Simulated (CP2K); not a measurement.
# Single-point calculation of SrBiIO2

System: SrBiIO2 (Cmcm, 10 atoms in the cell).
Method: DFT, PBE, Gaussian and plane waves, basis DZVP-MOLOPT-SR-GTH, GTH potentials (CP2K 2026.2).

The structure derives from an entry of the Crystallography Open Database. The geometry comes from this level: r2SCAN (a point of a series of volumes). It belongs to a series of runs on one base structure; here: volume +12%.

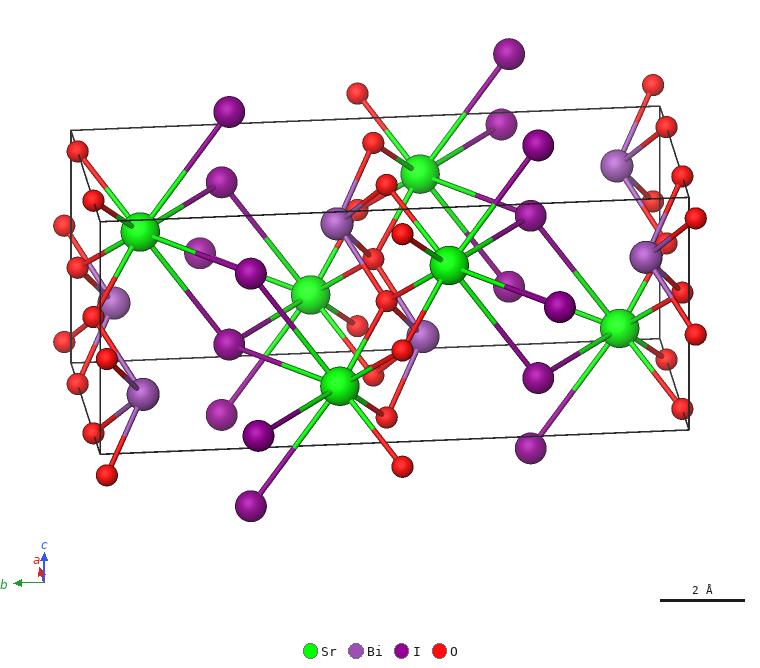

Figure 1. The structure as given in the input (ball-and-stick view of the cell 2 times as large as that of the calculation, set on its symmetry axes, seen at an oblique angle; bonded neighbours outside the cell are drawn too). An atom can appear more than once, as a periodic image.

Results in brief

- outcome: converged
- space group (tolerance 0.01 Å): Cmcm (63)
- free energy: −4352.1772 eV
- pressure: −3.25 GPa
- largest force (length of the vector): 0.720 eV/Å
- hardware: 2 threads of Arm Neoverse V1, 24 GiB of memory available, shared host
- wall time: 36 s (CPU time 65 s)
- peak memory: 0.78 GiB

Notes

Spin–orbit coupling is left out, which matters for Bi.

Input
```
&GLOBAL
 PROJECT run
 RUN_TYPE ENERGY_FORCE
 PRINT_LEVEL LOW
&END GLOBAL
&FORCE_EVAL
 METHOD QS
 STRESS_TENSOR ANALYTICAL
 &DFT
  BASIS_SET_FILE_NAME BASIS_MOLOPT
  POTENTIAL_FILE_NAME GTH_POTENTIALS
  &QS
   EXTRAPOLATION USE_GUESS
  &END QS
  &MGRID
   CUTOFF 500
   REL_CUTOFF 50
  &END MGRID
  &XC
   &XC_FUNCTIONAL PBE
   &END XC_FUNCTIONAL
  &END XC
  &KPOINTS
   SCHEME MONKHORST-PACK 5 5 5
   SYMMETRY F
   FULL_GRID F
  &END KPOINTS
  &SCF
   ADDED_MOS 16
   EPS_SCF 1e-6
   MAX_SCF 80
   &DIAGONALIZATION
   &END DIAGONALIZATION
   &MIXING
    METHOD BROYDEN_MIXING
    ALPHA 0.3
   &END MIXING
   &SMEAR
    METHOD FERMI_DIRAC
    ELECTRONIC_TEMPERATURE [K] 232
   &END SMEAR
   &PRINT
    &ITERATION_INFO
    &END ITERATION_INFO
   &END PRINT
  &END SCF
 &END DFT
 &SUBSYS
  &CELL
   A 7.74947593 0.00000000 0.00000000
   B -5.32235270 5.63266712 0.00000000
   C 0.00000000 0.00000000 5.98609675
  &END CELL
  &COORD
   SCALED
   Sr 0.59294157 0.40705843 0.25000000
   Sr 0.40705843 0.59294157 0.75000000
   Bi 0.92701461 0.07298539 0.25000000
   Bi 0.07298539 0.92701461 0.75000000
   I 0.25597248 0.74402752 0.25000000
   I 0.74402752 0.25597248 0.75000000
   O 0.23002215 0.23002215 0.00000000
   O 0.76997785 0.76997785 0.50000000
   O 0.76997785 0.76997785 0.00000000
   O 0.23002215 0.23002215 0.50000000
  &END COORD
  &KIND Sr
   BASIS_SET DZVP-MOLOPT-SR-GTH
   POTENTIAL GTH-PBE
  &END KIND
  &KIND Bi
   BASIS_SET DZVP-MOLOPT-SR-GTH
   POTENTIAL GTH-PBE
  &END KIND
  &KIND I
   BASIS_SET DZVP-MOLOPT-SR-GTH
   POTENTIAL GTH-PBE
  &END KIND
  &KIND O
   BASIS_SET DZVP-MOLOPT-SR-GTH
   POTENTIAL GTH-PBE
  &END KIND
 &END SUBSYS
 &PRINT
  &STRESS_TENSOR
  &END STRESS_TENSOR
  &FORCES
  &END FORCES
 &END PRINT
&END FORCE_EVAL
```

Run as:
```bash
cp2k.psmp -i run.inp
```

Log
```
wre5vt

 CP2K| version string:                                       CP2K version 2026.2
 CP2K|            -lib tblite libvori libbqb
 CP2K| Input file name                                                   run.inp

 GLOBAL| Force Environment number                                              1
 GLOBAL| Cholesky decomposition library                                ScaLAPACK
 GLOBAL| Direct generalized diagonalization requested                          F
 GLOBAL| Matrix multiplication library                                 ScaLAPACK

 GENERATE|  Preliminary Number of Bonds generated:                             0
 GENERATE|  Achieved consistency in connectivity generation.

 *******************************************************************************
 *******************************************************************************
 **                                                                           **
 **     #####                         ##              ##                      **
 **    ##   ##            ##          ##              ##                      **
 **   ##     ##                       ##            ######                    **
 **   ##     ##  ##   ##  ##   #####  ##  ##   ####   ##    #####    #####    **
 **   ##     ##  ##   ##  ##  ##      ## ##   ##      ##   ##   ##  ##   ##   **
 **   ##  ## ##  ##   ##  ##  ##      ####     ###    ##   ######   ######    **
 **    ##  ###   ##   ##  ##  ##      ## ##      ##   ##   ##       ##        **
 **     #######   #####   ##   #####  ##  ##  ####    ##    #####   ##        **
 **           ##                                                    ##        **
 **                                                                           **
 **                                                ... make the atoms dance   **
 **                                                                           **
 **                      J. Chem. Phys. 152, 194103 (2020)                    **
 **                                                                           **
 *******************************************************************************

 TOTAL NUMBERS AND MAXIMUM NUMBERS

  Total number of            - Atomic kinds:                                   4
                             - Atoms:                                         10
                             - Shell sets:                                    10
                             - Shells:                                        52
                             - Primitive Cartesian functions:                 52
                             - Cartesian basis functions:                    142
                             - Spherical basis functions:                    132

  Maximum angular momentum of- Orbital basis functions:                        2
                             - Local part of the GTH pseudopotential:          2
                             - Non-local part of the GTH pseudopotential:      4

 SCF PARAMETERS         Density guess:                                    ATOMIC
                        --------------------------------------------------------
                        max_scf:                                              80
                        max_scf_history:                                       0
                        max_diis:                                              4
                        --------------------------------------------------------
                        eps_scf:                                        1.00E-06
                        eps_scf_history:                                0.00E+00
                        eps_diis:                                       1.00E-01
                        eps_eigval:                                     1.00E-05
                        --------------------------------------------------------
                        level_shift [a.u.]:                             0.000000
                        added MOs                                        16    0
                        --------------------------------------------------------
                        Mixing method:                            BROYDEN_MIXING
                                                charge density mixing in g-space
                        --------------------------------------------------------
                        Smear method:                                FERMI_DIRAC
                        Electronic temperature [K]:                        232.0
                        Electronic temperature [a.u.]:                  7.35E-04
                        Accuracy threshold:                             1.00E-10
                        --------------------------------------------------------
                        No outer SCF

 Extrapolation method: initial_guess

 Number of electrons:                                                         68
 Number of occupied orbitals:                                                 34
 Number of molecular orbitals:                                                50

 Number of orbital functions:                                                132
 Number of independent orbital functions:                                    132

 SCF WAVEFUNCTION OPTIMIZATION

  ------------------------------------------------------------------------------
     1 NoMix/Diag. 0.30E+00    1.6     1.90993569      -159.7943529514 -1.60E+02
     2 Broy./Diag. 0.30E+00    2.1     0.39321223      -152.2632402870  7.53E+00
     3 Broy./Diag. 0.30E+00    2.1     0.05179576      -160.4030248912 -8.14E+00
     4 Broy./Diag. 0.30E+00    2.1     0.02503658      -160.0723916279  3.31E-01
     5 Broy./Diag. 0.30E+00    2.2     0.01906094      -159.7495550683  3.23E-01
     6 Broy./Diag. 0.30E+00    2.2     0.01058499      -160.0375246282 -2.88E-01
     7 Broy./Diag. 0.30E+00    2.2     0.00108923      -159.9075746380  1.30E-01
     8 Broy./Diag. 0.30E+00    2.1     0.00051614      -159.9396762380 -3.21E-02
     9 Broy./Diag. 0.30E+00    2.2     0.00006524      -159.9395527982  1.23E-04
    10 Broy./Diag. 0.30E+00    2.1     0.00004994      -159.9398421930 -2.89E-04
    11 Broy./Diag. 0.30E+00    2.1     0.00001162      -159.9396422004  2.00E-04
    12 Broy./Diag. 0.30E+00    2.2     0.00000485      -159.9395376689  1.05E-04
    13 Broy./Diag. 0.30E+00    2.1     0.00000253      -159.9395495930 -1.19E-05
    14 Broy./Diag. 0.30E+00    2.2     0.00000105      -159.9395710128 -2.14E-05
    15 Broy./Diag. 0.30E+00    2.1     0.00000077      -159.9395713215 -3.09E-07

  *** SCF run converged in    15 steps ***

  Electronic density on regular grids:        -67.9999999963        0.0000000037
  Core density on regular grids:               67.9999999906       -0.0000000094
  Total charge density on r-space grids:       -0.0000000056
  Total charge density g-space grids:          -0.0000000056

  Overlap energy of the core charge distribution:               0.00000000138545
  Self energy of the core charge distribution:               -356.32453260373933
  Core Hamiltonian energy:                                     87.05991643938388
  Hartree energy:                                             139.38630522036794
  Exchange-correlation energy:                                -30.06126037887905
  Electronic entropic energy:                                  -0.00000000000000
  Fermi energy:                                                 0.18227649772771

  Total energy:                                              -159.93957132148111
  Total energy (extrapolated to T->0):                       -159.93957132148111

 ENERGY| Total FORCE_EVAL ( QS ) energy [hartree]           -159.939564805967052

 FORCES| Atomic forces [hartree/bohr]
 FORCES|   Atom     x               y               z               |f|
 FORCES|      1 -7.91848768E-03  3.41211959E-03 -2.53352941E-06   8.62235545E-03
 FORCES|      2  7.91848497E-03 -3.41212118E-03  2.53448247E-06   8.62235360E-03
 FORCES|      3  1.28551021E-02 -5.53920851E-03 -1.19514449E-05   1.39977364E-02
 FORCES|      4 -1.28551052E-02  5.53920674E-03  1.19707896E-05   1.39977385E-02
 FORCES|      5  1.12945469E-03 -4.86669042E-04  4.35206708E-07   1.22984342E-03
 FORCES|      6 -1.12945343E-03  4.86671161E-04 -4.33521872E-07   1.22984310E-03
 FORCES|      7  7.94771866E-04  1.84449040E-03 -9.22308241E-08   2.00843401E-03
 FORCES|      8 -6.98060398E-04 -1.62005570E-03 -8.93866958E-08   1.76404897E-03
 FORCES|      9 -7.94765390E-04 -1.84449204E-03  7.85934417E-08   2.00843295E-03
 FORCES|     10  6.98058445E-04  1.62005858E-03  8.09516811E-08   1.76405085E-03
 FORCES| Sum     2.33407998E-11 -1.29294665E-12 -8.98351743E-11
 FORCES| Total atomic force                                       9.28268452E-11

 STRESS| Analytical stress tensor [bar]
 STRESS|                        x                   y                   z
 STRESS|      x       -2.75064709655E+04  -3.32697761966E+03  -1.99157088927E+00
 STRESS|      y       -3.32697761966E+03  -3.37936981973E+04   8.58507803890E-01
 STRESS|      z       -1.99157088927E+00   8.58507803890E-01  -3.61868117792E+04
 STRESS| 1/3 Trace                                            -3.24956603140E+04
 STRESS| Determinant                                          -3.32367396170E+13

 STRESS| Eigenvectors and eigenvalues of the analytical stress tensor [bar]
 STRESS|                        1                   2                   3
 STRESS| Eigenvalues  -3.61868122442E+04  -3.52273202808E+04  -2.60728484170E+04
 STRESS|      x           0.000196802094      0.395731576425      0.918366201844
 STRESS|      y          -0.000085140791      0.918366222931     -0.395731567266
 STRESS|      z           0.999999977010      0.000000309624     -0.000214429295
```

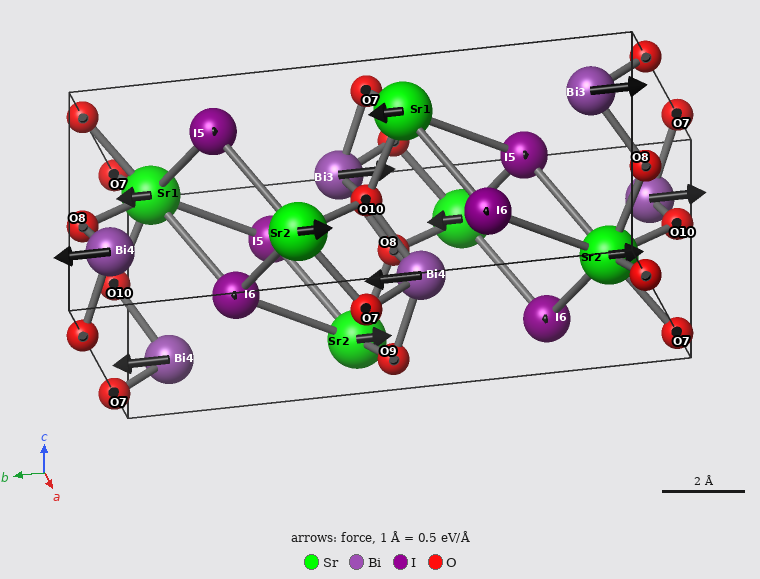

Figure 2. Forces on the atoms as black arrows (ball-and-stick view of the cell 2 times as large as that of the calculation, set on its symmetry axes, seen at an oblique angle; atoms are numbered from 1 in the order of the input). The largest act on Bi3, Bi4 (0.72 eV/Å); Sr1, Sr2 (0.44 eV/Å). The geometry is not a stationary point of this energy.
